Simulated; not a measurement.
System: substitution (removed B, added Be) in BN.

Structure:
```yaml
crystal:
  lattice:
    - [1.25310, 0.72350, 3.29490]
    - [-1.25310, 0.72350, 3.29490]
    - [0.00000, -1.44690, 3.29490]
  atoms:
    - { symbol: B, position: [0.99970, 0.99970, 0.99970] }
    - { symbol: N, position: [0.33270, 0.33270, 0.33270] }
```

Method: charge states of a point defect in a periodic supercell, each relaxed, energies over the elements' standard states with the Fermi level at the host's valence band top, point-charge and potential alignment terms added, no band filling term, levels over that top; plane waves with PAW datasets; energies extrapolated to zero smearing. Level: PBE with D3(BJ), allowed.

host atoms in supercell 32; wave cutoff 420 eV; k mesh 2×2×2; occupations Gaussian; smearing width 0.01 eV; k shift (0.5, 0.5, 0.5) (mesh steps); start displacement 0.05 Å; defect kind substitution; removed element B; added element Be; defect place (0.9997, 0.9997, 0.9997) (fraction of the host cell vector); host gap 4.161 eV; static dielectric xx yy zz (6.6, 6.6, 3.09).

What does the calculation give for the formation energy of each charge state against the Fermi level?

The stable charge changes at 0.37 eV (0/−1) above the valence band top. Of the charges run, the lowest is 0 at the valence band top, −1 at mid-gap and −1 at the conduction band bottom, 4.16 eV higher. With the Fermi level at mid-gap the formation energy is 1.8 eV against the elements' standard states.

```csv
charge,formation energy with the Fermi level at the valence band top (eV)
+1,4.00
0,3.48
-1,3.85
```

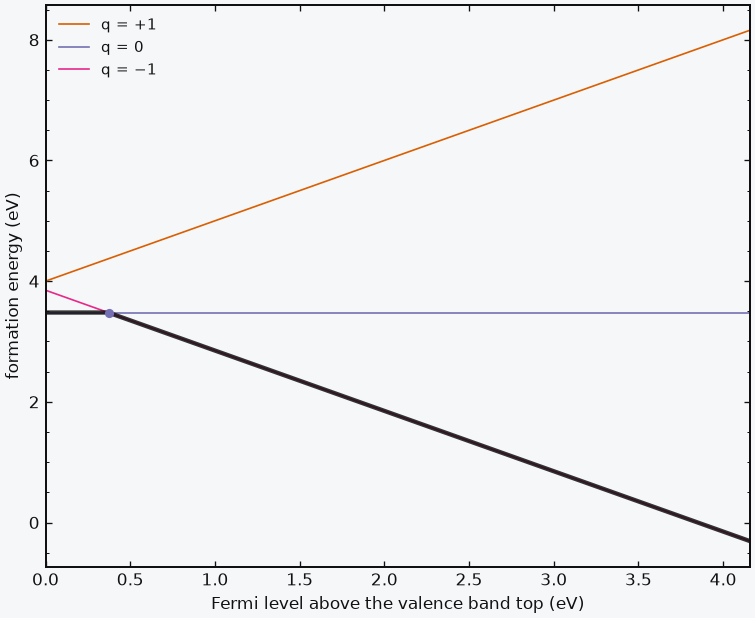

The thick line follows the lowest charge state; the axis spans the host's computed gap.

Keep in mind: charged cell in a neutralising background; coarse k mesh; narrow smearing for a metal; potential alignment in doubt; random start near the defect, other minima possible; small supercell.

Wall times with 32 atoms in the input: PBE+D3(BJ) single point, 1.3 s on 4 threads of Intel Xeon Platinum 8259CL (Skylake/Cascade Lake); PBE+D3(BJ) relaxation (3 runs), 5.4 to 16 s each on 4 threads of AMD EPYC 9R45 (Zen 5). Launch command: `dft run input.yaml --threads 4 --pin off --max-ram 10240MiB --backend cpu --events-out ev --progress --plain --runs-dir out`. The times give a sense of scale, and aren't a controlled comparison. The machines were shared, so the times are rough. The program was a development build.
